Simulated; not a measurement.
System: Zn on Al in AlN.

The given structure:
```xyz
4
Lattice="3.1302 0.0000 0.0000 -1.5651 2.7108 0.0000 0.0000 0.0000 5.0180" Properties=species:S:1:pos:R:3 pbc="T T T"
Al    1.5651    0.9036    2.5050
Al    0.0000    1.8072    5.0140
N     1.5651    0.9036    4.4199
N     0.0000    1.8072    1.9109
```

Method: plane-wave DFT with PAW datasets, no spin-orbit coupling: charge states of a defect in a supercell, each relaxed, energies with the Fermi level at the host's valence band top, point-charge and alignment terms added, levels over that top; states with a carrier in a band of the host get no energy and no level, and a charge is named only where none of them lies lower; host gap over the whole zone. Level: PBE.

```
                setting                         value
host atoms in supercell                            36
            wave cutoff                        420 eV
                 k mesh                         2×2×2
                k shift  (0.5, 0.5, 0.5) (mesh steps)
                xc grid                             2
      gaussian smearing                       0.02 eV
     start displacement                           0 Å
   electrons started on               no chosen atoms
               host gap                      4.034 eV
```

Predict the formation energy of each charge state against the Fermi level.

The stable charge changes at 0.48 eV (0/−1) above the valence band top. Of the charges run, the lowest is 0 at the valence band top, −1 at mid-gap and −1 at the conduction band bottom, 4.03 eV higher. With the Fermi level at mid-gap the formation energy is 3.0 eV against the elements' standard states.

| charge | formation energy with the Fermi level at the valence band top (eV) |
| --- | --- |
| 0 | 4.56 |
| −1 | 5.04 |

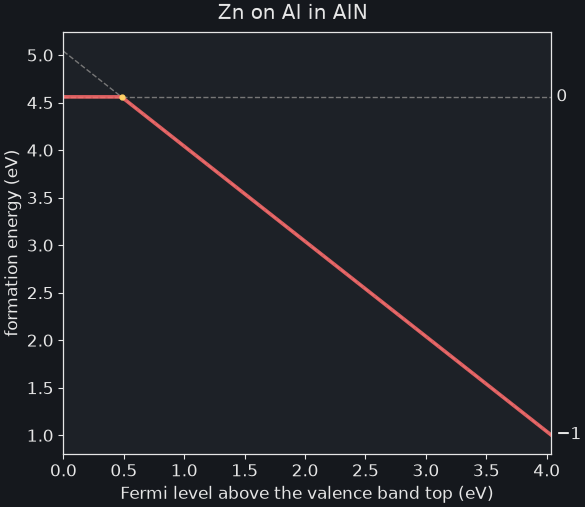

The thick line follows the lowest charge state; the axis spans the host's computed gap.

Limits of the calculation: no random start, atoms held to the supercell's symmetry; small supercell.

Wall times with 36 atoms in the input: PBE single point, 1.8 s; PBE relaxation (2 runs), 8.7 to 32 s each. They ran on 8 threads of Arm Neoverse V2. Launch command: `dft run input.yaml --threads 8 --pin off --max-ram 16384MiB --backend cpu --events-out ev --progress --plain --runs-dir out`. This isn't a like-for-like benchmark. The machines were shared, and the program was a development build.
